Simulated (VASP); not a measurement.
**Run report: CaF$_{2}$, geometry relaxation (part 1 of 2)**

System: CaF$_{2}$ (Fm-3m, 3 atoms in the cell).
Method: Kohn-Sham DFT of a periodic cell, PBE, VASP PAW PBE potentials, recommended, no spin polarisation (VASP 6.6.1).

The structure derives from an entry of the Crystallography Open Database.

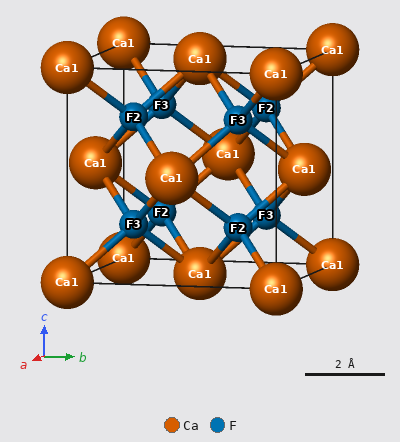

The structure as given in the input (ball-and-stick view of the cell 4 times as large as that of the calculation, set on its symmetry axes, seen slightly off an axis; atoms are numbered from 1 in the order of the input). Near neighbours in the crystal (not all of them lie inside the picture): Ca has 8 F at 2.39 Å; F has 4 Ca at 2.39 Å.

### INCAR
```
SYSTEM = CaF2
PREC = Accurate
ENCUT = 600
EDIFF = 1E-7
ISMEAR = 0
SIGMA = 0.03
LREAL = .FALSE.
LASPH = .TRUE.
NELM = 80
ALGO = Normal
ISIF = 3
LWAVE = .FALSE.
LCHARG = .FALSE.
GGA = PE
IBRION = 2
NSW = 90
EDIFFG = -0.005
KPAR = 2
```

### KPOINTS
```
Automatic mesh
0
G
  8 8 8
  0 0 0
```

### POSCAR
```
CaF2                                    
1.0
    0.0000000000      2.7577576830      2.7577576830
    2.7577576830      0.0000000000      2.7577576830
    2.7577576830      2.7577576830     -0.0000000000
  Ca              F             
     1     2
Direct
     0.0000000000000000    1.0000000000000000    1.0000000000000000
     0.2500000000000000    0.2500000000000000    0.2500000000000000
     0.7500000000000000    0.7500000000000000    0.7500000000000000
```

Launched with:
```bash
cat potpaw_PBE.64/Ca_sv/POTCAR potpaw_PBE.64/F/POTCAR > POTCAR
mpirun -np 2 vasp_std > vasp.out
```

### OSZICAR
```
N       E                     dE             d eps       ncg     rms          rms(c)
DAV:   1     0.235568557491E+03    0.23557E+03   -0.14876E+04   928   0.169E+03
DAV:   2    -0.859164158934E+01   -0.24416E+03   -0.24000E+03  1192   0.408E+02
DAV:   3    -0.183063659637E+02   -0.97147E+01   -0.97091E+01  1024   0.931E+01
DAV:   4    -0.186496202698E+02   -0.34325E+00   -0.34315E+00  1584   0.131E+01
DAV:   5    -0.186525082863E+02   -0.28880E-02   -0.28880E-02  1032   0.122E+00    0.802E+00
DAV:   6    -0.173166657193E+02    0.13358E+01   -0.73722E+00   984   0.191E+01    0.315E+00
DAV:   7    -0.173210620271E+02   -0.43963E-02   -0.19388E-01  1264   0.395E+00    0.168E+00
DAV:   8    -0.173396175308E+02   -0.18556E-01   -0.35021E-02  1168   0.235E+00    0.200E-01
DAV:   9    -0.173440756248E+02   -0.44581E-02   -0.85391E-03  1216   0.730E-01    0.138E-01
DAV:  10    -0.173449901466E+02   -0.91452E-03   -0.14857E-03  1104   0.297E-01    0.317E-02
DAV:  11    -0.173450027215E+02   -0.12575E-04   -0.99303E-05  1304   0.871E-02    0.170E-02
DAV:  12    -0.173450098137E+02   -0.70922E-05   -0.23381E-05  1136   0.477E-02    0.326E-03
DAV:  13    -0.173450102628E+02   -0.44912E-06   -0.48417E-06  1416   0.177E-02    0.410E-03
DAV:  14    -0.173450097811E+02    0.48166E-06   -0.11095E-06  1128   0.102E-02    0.666E-04
DAV:  15    -0.173450097806E+02    0.53387E-09   -0.47590E-08   848   0.224E-03
   1 F= -.17345010E+02 E0= -.17345010E+02  d E =-.173450E+02
       N       E                     dE             d eps       ncg     rms          rms(c)
DAV:   1    -0.173453475809E+02   -0.33780E-03   -0.75509E-03  1080   0.902E-01    0.138E-01
DAV:   2    -0.173450541308E+02    0.29345E-03   -0.14687E-03   952   0.315E-01    0.345E-02
DAV:   3    -0.173450263839E+02    0.27747E-04   -0.50009E-05  1304   0.894E-02    0.153E-02
DAV:   4    -0.173450226027E+02    0.37812E-05   -0.38212E-05  1464   0.500E-02    0.572E-03
DAV:   5    -0.173450228611E+02   -0.25840E-06   -0.61163E-07  1064   0.840E-03    0.503E-03
DAV:   6    -0.173450252240E+02   -0.23629E-05   -0.11020E-06  1576   0.892E-03    0.852E-04
DAV:   7    -0.173450253233E+02   -0.99286E-07   -0.28608E-08   568   0.220E-03
   2 F= -.17345025E+02 E0= -.17345025E+02  d E =-.155427E-04
```

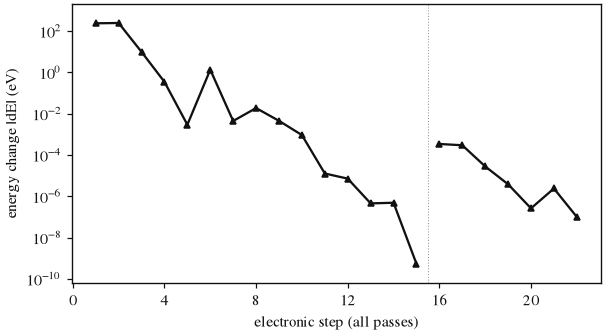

Convergence of the self-consistent field: energy change |dE| against the electronic step. Each stretch between dotted lines is the SCF of one geometry step of a relaxation. The 2 ionic steps take 7 to 15 electronic steps each. The density is held fixed in the first few steps, and dE rises again when its update begins.

### Parts of OUTCAR
```
SYSTEM = CaF2
   PREC = Accurate
   ENCUT = 600
   EDIFF = 1E-7
   ISMEAR = 0
   LREAL = .FALSE.
   LASPH = .TRUE.
   NELM = 80
   ISIF = 3
   GGA = PE
   IBRION = 2
   NSW = 90
   EDIFFG = -0.005

 ion  position               nearest neighbor table
   1  0.000  0.000  0.000-   3 2.39   3 2.39   3 2.39   2 2.39   3 2.39   2 2.39   2 2.39   2 2.39

   2  0.250  0.250  0.250-   1 2.39   1 2.39   1 2.39   1 2.39
   3  0.750  0.750  0.750-   1 2.39   1 2.39   1 2.39   1 2.39

  LATTYP: Found a face centered cubic cell.
 ALAT       =     5.5155153660

  Lattice vectors:

 A1 = (   0.0000000000,   2.7577576830,   2.7577576830)
 A2 = (   2.7577576830,   0.0000000000,   2.7577576830)
 A3 = (   2.7577576830,   2.7577576830,   0.0000000000)

Analysis of symmetry for initial positions (statically):
=====================================================================
 Subroutine PRICEL returns:
 Original cell was already a primitive cell.

 Routine SETGRP: Setting up the symmetry group for a
 face centered cubic supercell.

 Subroutine GETGRP returns: Found 48 space group operations
 (whereof 48 operations were pure point group operations)
 out of a pool of 48 trial point group operations.

The static configuration has the point symmetry O_h .

Analysis of symmetry for dynamics (positions and initial velocities):
=====================================================================
 Subroutine PRICEL returns:
 Original cell was already a primitive cell.

 Routine SETGRP: Setting up the symmetry group for a
 face centered cubic supercell.

 Subroutine GETGRP returns: Found 48 space group operations
 (whereof 48 operations were pure point group operations)
 out of a pool of 48 trial point group operations.

The dynamic configuration has the point symmetry O_h .

 Subroutine INISYM returns: Found 48 space group operations
 (whereof 48 operations are pure point group operations),
 and found     1 'primitive' translations

----------------------------------------------------------------------------------------

                                     Primitive cell

  volume of cell :      41.9467

  direct lattice vectors                    reciprocal lattice vectors
     0.000000000  2.757757683  2.757757683    -0.181306720  0.181306720  0.181306720
     2.757757683  0.000000000  2.757757683     0.181306720 -0.181306720  0.181306720
     2.757757683  2.757757683  0.000000000     0.181306720  0.181306720 -0.181306720

  length of vectors
     3.900058317  3.900058317  3.900058317     0.314032451  0.314032451  0.314032451

  position of ions in fractional coordinates (direct lattice)
     0.000000000  0.000000000  0.000000000
     0.250000000  0.250000000  0.250000000
     0.750000000  0.750000000  0.750000000

  ion indices of the primitive-cell ions
   primitive index   ion index
                 1           1
                 2           2
                 3           3

----------------------------------------------------------------------------------------

 KPOINTS: Automatic mesh

Automatic generation of k-mesh.
 Grid dimensions read from file:
 generate k-points for:    8    8    8

 Generating k-lattice:

  Cartesian coordinates                     Fractional coordinates (reciprocal lattice)
    -0.022663340  0.022663340  0.022663340     0.125000000  0.000000000  0.000000000
     0.022663340 -0.022663340  0.022663340     0.000000000  0.125000000  0.000000000
     0.022663340  0.022663340 -0.022663340     0.000000000  0.000000000  0.125000000

  Length of vectors
     0.039254056  0.039254056  0.039254056

  Shift w.r.t. Gamma in fractional coordinates (k-lattice)
     0.000000000  0.000000000  0.000000000

 Subroutine IBZKPT returns following result:
 ===========================================

 Found     29 irreducible k-points:

 Following reciprocal coordinates:
            Coordinates               Weight
  0.000000  0.000000  0.000000      1.000000
  0.125000  0.000000  0.000000      8.000000
  0.250000  0.000000  0.000000      8.000000
  0.375000  0.000000  0.000000      8.000000
  0.500000  0.000000  0.000000      4.000000
  0.125000  0.125000  0.000000      6.000000
  0.250000  0.125000  0.000000     24.000000
  0.375000  0.125000  0.000000     24.000000
  0.500000  0.125000  0.000000     24.000000
 -0.375000  0.125000  0.000000     24.000000
 -0.250000  0.125000  0.000000     24.000000
 -0.125000  0.125000  0.000000     12.000000
  0.250000  0.250000  0.000000      6.000000
  0.375000  0.250000  0.000000     24.000000
  0.500000  0.250000  0.000000     24.000000
 -0.375000  0.250000  0.000000     24.000000
 -0.250000  0.250000  0.000000     12.000000
  0.375000  0.375000  0.000000      6.000000
  0.500000  0.375000  0.000000     24.000000
 -0.375000  0.375000  0.000000     12.000000
  0.500000  0.500000  0.000000      3.000000
  0.375000  0.250000  0.125000     24.000000
  0.500000  0.250000  0.125000     48.000000
 -0.375000  0.250000  0.125000     24.000000
 [... further k-points ...]
   k-points           NKPTS =     29   k-points in BZ     NKDIM =     29   number of bands    NBANDS=     16
   number of dos      NEDOS =    301   number of ions     NIONS =      3
   total plane-waves  NPLWV =  32768
   dimension x,y,z NGX =    32 NGY =   32 NGZ =   32
   dimension x,y,z NGXF=    64 NGYF=   64 NGZF=   64
   ions per type =               1   2
   NGX,Y,Z   is equivalent  to a cutoff of  13.64, 13.64, 13.64 a.u.
   NGXF,Y,Z  is equivalent  to a cutoff of  27.28, 27.28, 27.28 a.u.
 SYSTEM =  CaF2
   PREC   = accura    normal or accurate (medium, high low for compatibility)
   ISTART =      0    job   : 0-new  1-cont  2-samecut
   ICHARG =      2    charge: 1-file 2-atom 10-const
   ISPIN  =      1    spin polarized calculation?
   LNONCOLLINEAR =      F non collinear calculations
   LSORBIT =      F    spin-orbit coupling
   LASPH  =      T    aspherical Exc in radial PAW
   ENCUT  =  600.0 eV  44.10 Ry    6.64 a.u.   7.79  7.79  7.79*2*pi/ulx,y,z
   NELM   =     80;   NELMIN=  2; NELMDL= -5     # of ELM steps
   EDIFF  = 0.1E-06   stopping-criterion for ELM
   LREAL  =      F    real-space projection
   EDIFFG = -.5E-02   stopping-criterion for IOM
   NSW    =     90    number of steps for IOM
   IBRION =      2    ionic relax: 0-MD 1-quasi-New 2-CG
   NFREE  =      1    steps in history (QN), initial steepest desc. (CG)
   ISIF   =      3    stress and relaxation
   ISYM   =      2    0-nonsym 1-usesym 2-fastsym
   POTIM  = 0.5000    time-step for ionic-motion
   TEBEG  =    0.0;   TEEND  =   0.0 temperature during run
   PSTRESS=    0.0 pullay stress
   NELECT =      24.0000    total number of electrons
   NUPDOWN=      -1.0000    fix difference up-down
   EMIN   =  10.00;   EMAX   =-10.00  energy-range for DOS
   EFERMI =   0.00;   METHOD = LEGACY
   ISMEAR =     0;   SIGMA  =   0.03  broadening in eV -4-tet -1-fermi 0-gaus
   EFERMI_NEDOS =   21; number of points for ismear=-14 and -15
   IALGO  =     38    algorithm
   IMIX   =      4    mixing-type and parameters
     AMIX     =   0.40;   BMIX     =  1.00
     AMIX_MAG =   1.60;   BMIX_MAG =  1.00
  volume/ion in A,a.u.               =      13.98        94.36
  Fermi-wavevector in a.u.,A,eV,Ry     =   1.359082  2.568293 25.131391  1.847105
  Thomas-Fermi vector in A             =   2.485861
   LORBIT       =      0    0 simple, 1 ext, 2 COOP (PROOUT), +10 PAW based schemes
   GGA     = PE    functional components
   LHFCALC =     F    Hartree Fock is set to
   AEXX    =    0.0000 exact exchange contribution
   IVDW    =     0    specifies the selected vdW correction
   LEPSILON=     F    determine dielectric tensor
   LRPA    =     F    only Hartree local field effects (RPA)
 conjugate gradient relaxation of ions
 non-spin polarized calculation
 Gauss-broadening in eV      SIGMA  =   0.03
  energy-cutoff  :      600.00
  volume of cell :       41.95
 maximum number of plane-waves:      1424
   NGX = 15   NGY = 15   NGZ = 15

--------------------------------------- Ionic step        1  -------------------------------------------

 number of electron      24.0000004 magnetization
```

The PBE cell relaxation behind this (3 atoms in its input) took 14 s of wall time on 2 MPI ranks of Intel Xeon 6975P-C (Granite Rapids). The host was shared with other jobs, which can slow a run.
